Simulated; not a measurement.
The input:

```yaml
crystal:
  lattice:
    - [0.0, 3.657, 3.657]
    - [3.657, 0.0, 3.657]
    - [3.657, 3.657, 0.0]
  atoms:
    - { symbol: Te, position: [0.0, 0.0, 0.0] }
    - { symbol: Na, position: [0.75, 0.75, 0.75] }
    - { symbol: Na, position: [0.25, 0.25, 0.25] }
hamiltonian:
  xc: lda
  pseudopotentials: { kind: paw }
kpoints:
  mp_grid: { grid: [6, 6, 6] }
  band_path:
    path:
      - [[0.0, 0.0, 0.0], [0.5, 0.0, 0.5], [0.5, 0.25, 0.75], [0.375, 0.375, 0.75], [0.0, 0.0, 0.0], [0.5, 0.5, 0.5], [0.625, 0.25, 0.625], [0.5, 0.25, 0.75], [0.5, 0.5, 0.5], [0.375, 0.375, 0.75]]
      - [[0.625, 0.25, 0.625], [0.5, 0.0, 0.5]]
    npoints: 14
scf:
  occupations: { method: fermi_dirac, width: 0.05 }
  n_extra_bands: 7
output:
  forces: true
  stress: true
  eigenvalues: true
  fatbands: true
```

System: antifluorite-type Na2Te, space group Fm-3m (No. 225), 3 atoms in the primitive cell.

Computed with an electronic-structure code: LDA, built-in PAW, no spin polarisation, no spin-orbit coupling, 6×6×6 k mesh, 420 eV cutoff.

Predict the main features of the band structure and density of states. The path is Γ–X–W–K–Γ–L–U–W–L–K|U–X.

The bands leave a gap. The gap along this path is 1.83 eV and direct: both edges lie at Γ. Three bands meet at the valence-band top at Γ: it is triply degenerate (spin aside). The top valence band spans 0.7 eV and the lowest conduction band 2.4 eV. The direct gaps are 3.98 eV at K, 3.98 eV at U and 1.83 eV at Γ.

Spin-orbit coupling is left out, which matters for Te. The PAW data sets were made with another functional. LDA, GGA and most meta-GGA functionals understate gaps.

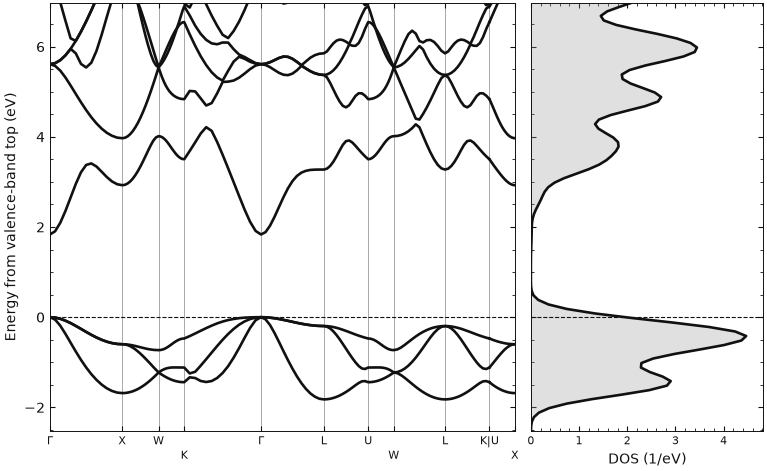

Band structure and density of states. Energies are counted from the top of the valence band. The DOS curve is built from the levels of the k mesh with Gaussians 0.55 eV wide, which also blur the band edges; ripples of that width can come from the mesh.

Run time: the LDA band structure behind this (3 atoms in its input) needed 6.9 s on 2 threads of Arm Neoverse V1, with a peak memory of 0.4 GiB. The command was `dft run input.yaml --threads 2 --pin off --max-ram 5632MiB --backend cpu --events-out ev --progress --plain --runs-dir out`. The host was shared with other jobs. The program was a development build.
